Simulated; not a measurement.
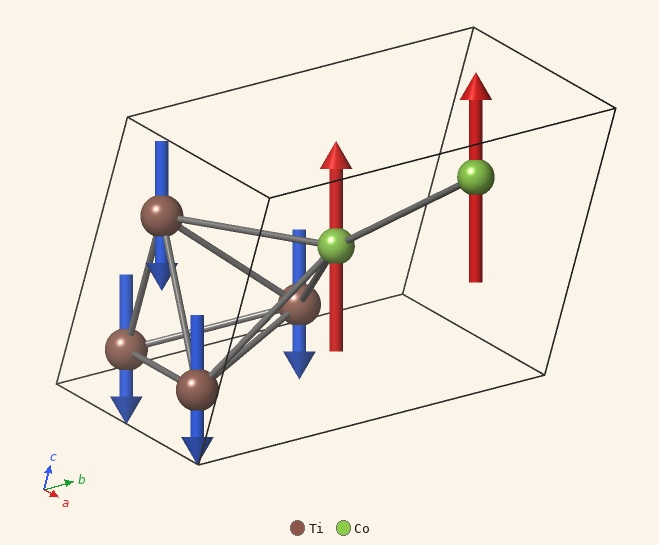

Crystal structure, ball-and-stick style, seen slightly off an axis. The wireframe shows the simulation cell. Arrows are the site magnetic moments above 0.25 μB; longer means larger, and red and blue are up and down (without spin-orbit coupling the axis itself is arbitrary).

This is the state reached for Ti2Co. Setup: unnamed code, DFT r2SCAN, scalar-relativistic, plane waves, PAW; a kinetic-energy cutoff of 500 eV, k-grid 8×8×8, Gaussian smearing of 0.05 eV, collinear spins.

> How are the moments ordered?

Ferrimagnetic (within this cell). Site moments: 4 Ti −0.6 μB and 2 Co +1.9 μB. The net spin moment of the whole cell is 0.5 μB, including what lies between the atoms and on sites without an arrow.

The starting point was a structure as deposited in the Crystallography Open Database. The cell was then strained or its atoms displaced on purpose. It was run through an electronic-structure code as a DFT input.

The r2SCAN single point behind this (6 atoms in its input) needed 2 min (wall time) on 4 threads of Arm Neoverse V1, with a peak memory of 2.3 GiB. The host was shared, so the time is rough. The program was a development build.
